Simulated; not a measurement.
System: HfS, space group P-6m2, 2 atoms in the cell.

```cif
data_structure
_symmetry_space_group_name_H-M 'P-6m2'
_symmetry_Int_Tables_number 187
_cell_length_a 3.3584
_cell_length_b 3.3584
_cell_length_c 3.4075
_cell_angle_alpha 90.000
_cell_angle_beta 90.000
_cell_angle_gamma 120.000
_cell_volume 33.28
loop_
_atom_site_label
_atom_site_type_symbol
_atom_site_symmetry_multiplicity
_atom_site_Wyckoff_symbol
_atom_site_fract_x
_atom_site_fract_y
_atom_site_fract_z
_atom_site_occupancy
Hf1 Hf 1 a 0.00000 0.00000 0.00000 1
S1 S 1 f 0.66667 0.33333 0.50000 1
```

Computed with an electronic-structure code: DFT PBEsol, scalar-relativistic, plane waves, PAW, no spin polarisation, 12×12×12 k mesh, Gaussian smearing of 0.1 eV.

What will the band structure and density of states look like? The path is Γ–M–K–Γ–A–L–H–A|L–M|H–K.

A metal: bands cross the Fermi level along this path. The last band that the electron count would fill rises to 0.15 eV above the Fermi level between Γ and A, leaving holes there, and the next band dips to 0.04 eV below it between Γ and A, holding electrons: an overlap of 0.18 eV, small enough to call it a semimetal. At M the nearest levels lie 2.64 eV below and 1.53 eV above the Fermi level. The density of states at the Fermi level isn't well fixed here: it changes fast, and within 0.3 eV it runs from 0.084 to 0.27 per eV and cell.

Spin-orbit coupling is left out, which matters for Hf.

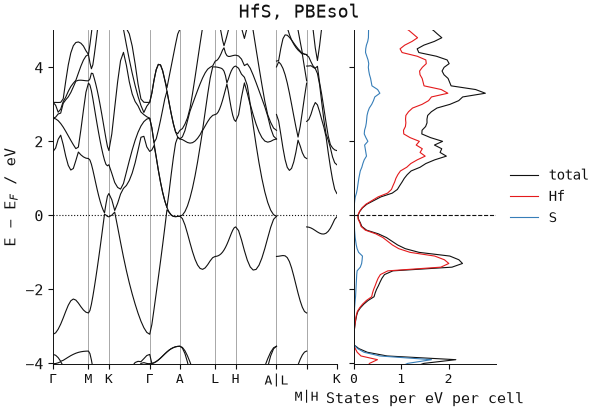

Band structure and density of states. Energies are counted from the Fermi level. The partial curves are projected on Löwdin-orthogonalised atomic shells.

Run time: the PBEsol single point behind this (2 atoms in its input) took 40 s on one thread of Arm Neoverse V2, with a peak memory of 0.41 GiB. Launch command: `dft run input.yaml --threads 1 --pin off --max-ram 2560MiB --backend cpu --events-out ev --progress --plain --runs-dir out`. The host was shared with other jobs. The program was a development build.
